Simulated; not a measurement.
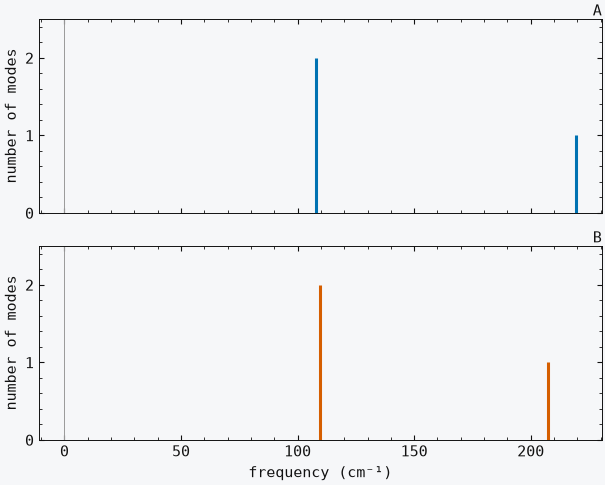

The figure compares two calculations of the zone-centre optical phonon frequencies (the three acoustic modes are left out). The first is for Ti, space group P6_3/mmc (No. 194).

Structure:
```
CELL_PARAMETERS angstrom
2.88228 0.00000 0.00000
-1.44114 2.49613 0.00000
0.00000 0.00000 4.57254
ATOMIC_POSITIONS crystal
Ti 0.33333 0.66667 0.25000
Ti 0.66667 0.33333 0.75000
```

Computed with an electronic-structure code: harmonic phonon frequencies at the zone centre with atoms at rest in the given cell, without the long-range term of polar modes, the three translations left out, imaginary frequencies are negative; plane waves with PAW datasets, Γ-centred k mesh. Level: PBEsol, no spin polarisation.

wave cutoff 420 eV; k mesh 18×18×10; occupations Fermi–Dirac; smearing width 0.15 eV; volume relative to the relaxed cell 0.98; phonon method linear response.

In the second, the cell is expanded by 2.0 % in volume, to 16.78 Å³/atom.

Which of A and B is the second calculation, and what did the change do?

Answer. B. The highest mode falls from 219.5 to 207.6 cm⁻¹ (−5.4 %) and the lowest optical mode rises from 108.0 to 109.5 cm⁻¹ (+1.4 %). The shift of the highest mode amounts to a Grüneisen parameter of 2.76.

For both, limits of the calculation: metal sensitive to the k mesh.

Cost: two timed runs behind this (PBEsol phonon) took 41 s of wall time each, on one thread of Intel Xeon 6975P-C (Granite Rapids). Launch command: `dft run input.yaml --threads 1 --pin off --max-ram 3072MiB --backend cpu --events-out ev --progress --plain --runs-dir out`. The hosts were shared, so the times are rough. The program was a development build.
